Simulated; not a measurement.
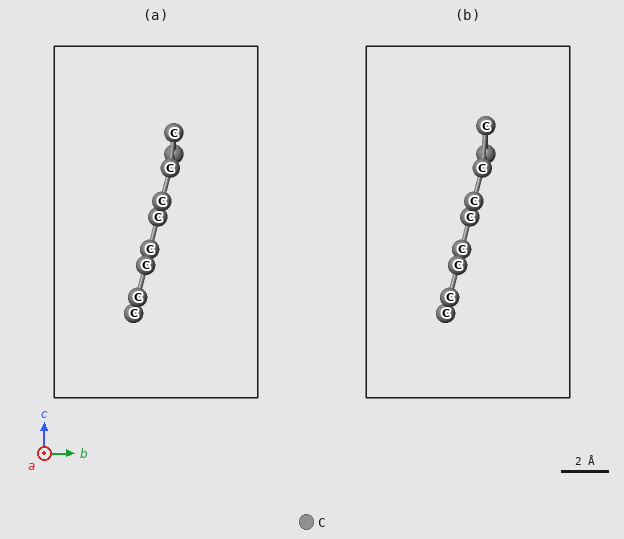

The structure of a slab of composition C (cut from the P6/mmm phase) before (left) and after (right) a constrained relaxation, at one scale.

Style: ball-and-stick. Shown: the 2 repeat of the cell, with the vacuum cut short, along the a axis.

Case: C over the place (3/6, 0/6) of the surface cell, its height relaxed. The slab is the (1 0 1) face of C with C on it. 8 atoms are held fixed.

Computed with DFT PBEsol, scalar-relativistic, plane waves, PAW. (plane-wave cutoff 420 eV; k-point mesh 12 × 4 × 1; occupations gaussian; smearing width 0.1 eV; no spin polarisation; dipole correction; atoms relaxed in a fixed cell; force threshold 0.02 eV/Å; at most 25 steps)

### Describe what moved and what it gained.

Over 6 geometry steps the energy falls by 0.291 eV per cell of the calculation. The largest force component left free by the constraints goes from 2.7 to 0.0017 eV/Å. The largest move is that of a C atom, 0.30 Å. The cell stays as it was. Among the contacts that change: C–C 1.527 → 1.829 Å, C–C 1.536 → 1.734 Å. Among the angles between lasting bonds that change: C–C–C 106.4° → 90.3°, C–C–C 63.0° → 71.0°, C–C–C 167.4° → 160.1°.

Limits of the set-up: the periodic images lie only 2.5 Å apart, so the values are limited by the cell's size.

Run time: the PBEsol relaxation behind this (9 atoms in its input) needed 5.2 min of wall time on 2 threads of Intel Xeon at 2.5 GHz (Skylake/Cascade Lake), with a peak memory of 0.82 GiB. Launch command: `dft run input.yaml --threads 2 --pin off --max-ram 5120MiB --backend cpu --events-out ev --progress --plain --runs-dir out`. The host was shared with other jobs. The program was a development build.
